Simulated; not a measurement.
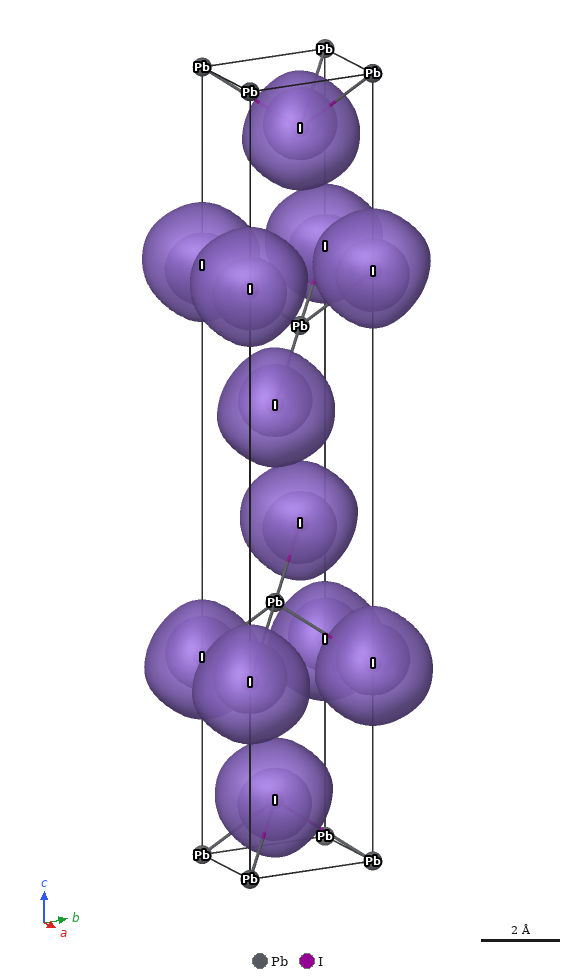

PbI$_{2}$. Isosurface of the ELF at 0.65 (purple), seen slightly off an axis. Only the valence region is drawn (cores and ρ < 0.01 e/Å³ removed). Sticks mark near contacts.

Space group R-3m; changed on purpose from its base cell (strained and moved within the space group); not relaxed (largest force 0.7 eV/Å); computed pressure about 3 GPa in this cell.

Method: DFT PBEsol, scalar-relativistic, plane waves, PAW.

Core electrons are frozen (PAW), and the valence fields are smoothed inside the atomic spheres.

Q: Describe the localisation domains.

A: The ELF exceeds this value in six regions wrapped around I (the valence shell of each), counted in one cell of 9 atoms. Any copies at cell faces, edges or corners count once. Along the contacts the grid gives the following. Pb–I (3.11 Å): the ELF is about 0.35 at the midpoint and 0.25 at its lowest between the atoms.

The PBEsol single point behind this (3 atoms in its input) took 44 s of wall time on one thread (processor not recorded). The command was `dft run input.yaml --threads 1 --pin off --max-ram 1331MiB --backend cpu --events-out ev --progress --plain --runs-dir out`. The program was a development build.
